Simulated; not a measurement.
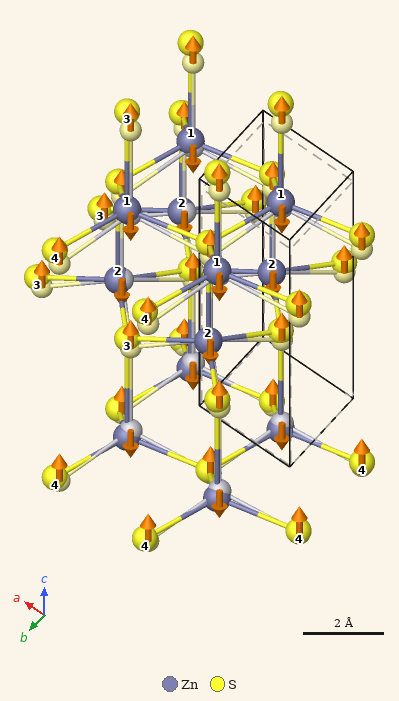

A symmetric starting cell of ZnS, drawn pale, and a changed version of it, drawn solid. The orange arrows show how the atoms are displaced (without the part that the change of the cell carries along), magnified 5 times. Besides, the cell is strained by +4.6 % along c and +1.6 % across it (volume +7.9 %). The picture is a ball-and-stick view of the cell of the calculation, repeated 2 × 2 × 1 with one cell outlined, seen from a free direction.

Method: DFT PBE, scalar-relativistic, plane waves, PAW. (plane-wave cutoff 420 eV; k-point mesh 9 × 9 × 6; occupations gaussian; smearing width 0.02 eV; no spin polarisation)

Question: How are the atoms displaced, and what does the calculation give?

Answer: Atoms are displaced by 0.16 Å relative to the cell: S4 0.16 Å along +c, Zn1 0.16 Å along −c. No relaxation follows. The starting cell wasn't computed here and needn't be at equilibrium, so the pressure needn't be due to the change alone. The pressure is 0.4 GPa (not all of it need come from the change, since the unchanged cell can be under pressure at this level too). The principal stresses (compression positive) are −2.7 GPa along c and 1.9 GPa across it. The largest forces, 0.6 eV/Å, act on Zn1, Zn2, S3 and S4; on S3 it points along −c. The forces point straight back along the displacements (cosine −1.00). Near-neighbour distances before and after: S–Zn 2.400 → 2.824 Å, S–Zn 2.314 → 2.277 Å. The space group stays P6_3mc (No. 186).

Time and hardware: the PBE single point behind this (4 atoms in its input) needed 12 s of wall time on one thread (processor not recorded). Launch command: `dft run input.yaml --threads 1 --pin off --max-ram 1331MiB --backend cpu --events-out ev --progress --plain --runs-dir out`. The program was a development build.
